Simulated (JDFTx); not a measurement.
# A series of single points on AgI

System: AgI (P6₃mc, 4 atoms in the cell).
Method: Kohn-Sham DFT of a periodic cell, PBEsol, PseudoDojo-SR-PBEsol-0.4.1-standard, no spin polarisation (JDFTx 1.7.0 (patched build)).

The 7 runs differ only in the geometry, by an even scaling of the cell at fixed fractional positions. The structure derives from an entry of the Crystallography Open Database.

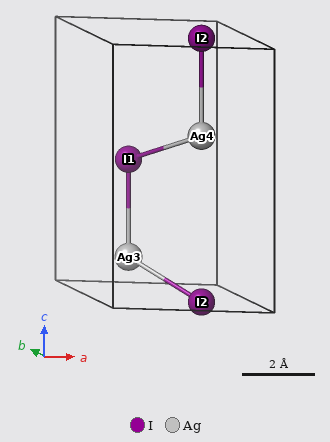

Figure 1. The structure of run 4 (ball-and-stick view of the cell of the calculation, seen slightly off an axis; atoms are numbered from 1 in the order of the input). An atom can appear more than once, as a periodic image.

**Input of run 4**
```
lattice \
    8.6738429120    -4.3369214560     0.0000000000 \
    0.0000000000     7.5117683103     0.0000000000 \
    0.0000000000     0.0000000000    14.2107404572
coords-type Lattice
ion I      0.3333333333     0.6666666667     0.5000000000 1
ion I      0.6666666667     0.3333333333     0.0000000000 1
ion Ag     0.3333333333     0.6666666667     0.1300000000 1
ion Ag     0.6666666667     0.3333333333     0.6300000000 1

ion-species pseudo/I.upf
ion-species pseudo/Ag.upf
elec-cutoff 41 328
elec-ex-corr gga-PBEsol
kpoint-folding 7 7 4
elec-smearing Fermi 0.0018374661
elec-n-bands 34
electronic-SCF nIterations 100 energyDiffThreshold 1e-09
electronic-minimize nIterations 30 energyDiffThreshold 1e-7
forces-output-coords Cartesian

dump-name run.$VAR
dump End Ecomponents EigStats BandEigs Kpoints Forces Stress
```

Command:
```bash
jdftx -c 1 -i AgI.in -o AgI.out
```

Run 3 differs from it as follows:
```diff
-    8.6738429120    -4.3369214560     0.0000000000 \
-    0.0000000000     7.5117683103     0.0000000000 \
-    0.0000000000     0.0000000000    14.2107404572
+    8.6156274472    -4.3078137235     0.0000000000 \
+    0.0000000000     7.4613522388     0.0000000000 \
+    0.0000000000     0.0000000000    14.1153634864
```

**Results, with one run withheld**

```tsv
run	volume per atom (Å³)	free energy per atom, from the lowest run given (meV)	pressure (GPa)	gap on the mesh (eV)
1	32.243	6.26	1.64	1.24
2	32.929	0.87	0.78	1.24
3	33.616	?	?	?
4	34.302	0.00	−0.63	1.24
5	34.988	3.71	−1.20	1.24
6	35.674	9.74	−1.70	1.24
7	36.360	17.80	−2.15	1.24
```

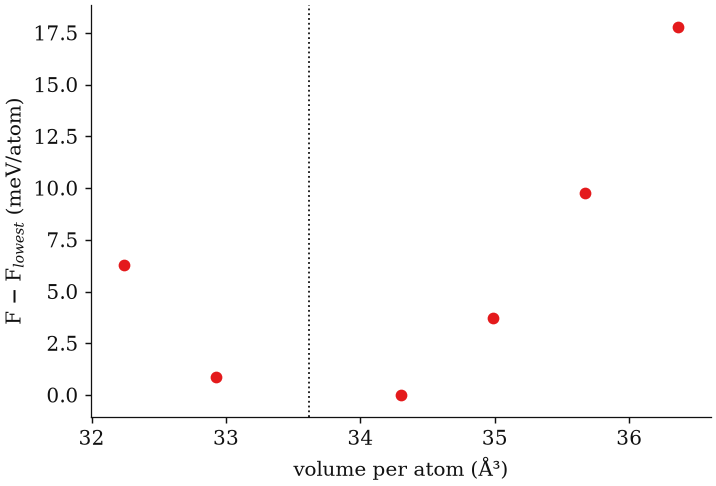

Figure 2. Free energy per atom of the runs given; the dotted line marks run 3.

Fit the runs given and predict run 3.

A cubic polynomial in V^(−2/3) (the Birch–Murnaghan form), fitted to the 6 runs given, misses them by under 0.01 meV per atom. With x = V^(−2/3) − 0.09461 Å⁻², it reads F = 0.22574 − 2133.2 x + 8.5081e+05 x² + 6.6641e+06 x³ (meV per atom). At run 3 it gives −1.08 meV per atom, and the run itself gives −1.07. The slope of the fit gives a pressure −dF/dV of 0.09 GPa there, and the run prints 0.02 GPa. The two needn't agree exactly: the fit is approximate, and the printed stress carries an error of its own. The fit has its minimum at 33.701 Å³ per atom, where V d²F/dV² gives 34 GPa. Cell shape and fractional positions are held, so this is the stiffness under even scaling; the relaxed bulk modulus wasn't computed.

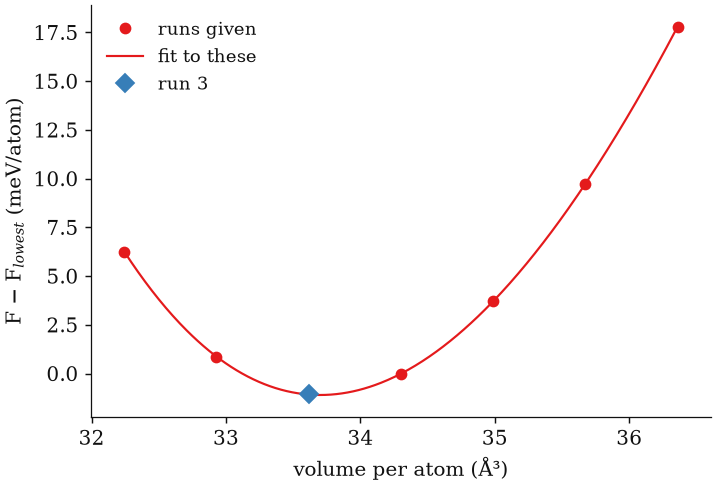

Figure 3. The fit and the withheld run.

**Some lines of the output (run 3)**
```
[...]
unit cell volume = 907.395
     Etot =     -318.1311617548681170
        F =     -318.1311617590346827
	HOMO-LUMO gap: +0.045434
	Optical gap  : +0.045434 at state 0 ( [ +0.000000 +0.000000 +0.000000 ] spin 0 )
```

Cost: 7 timed runs behind this (PBEsol equation of state; inputs of 4 atoms) needed 8.3 to 11 min of wall time each (median 9.6 min), on one thread of AMD EPYC 7R43 (Zen 3). The hosts were shared with other jobs.
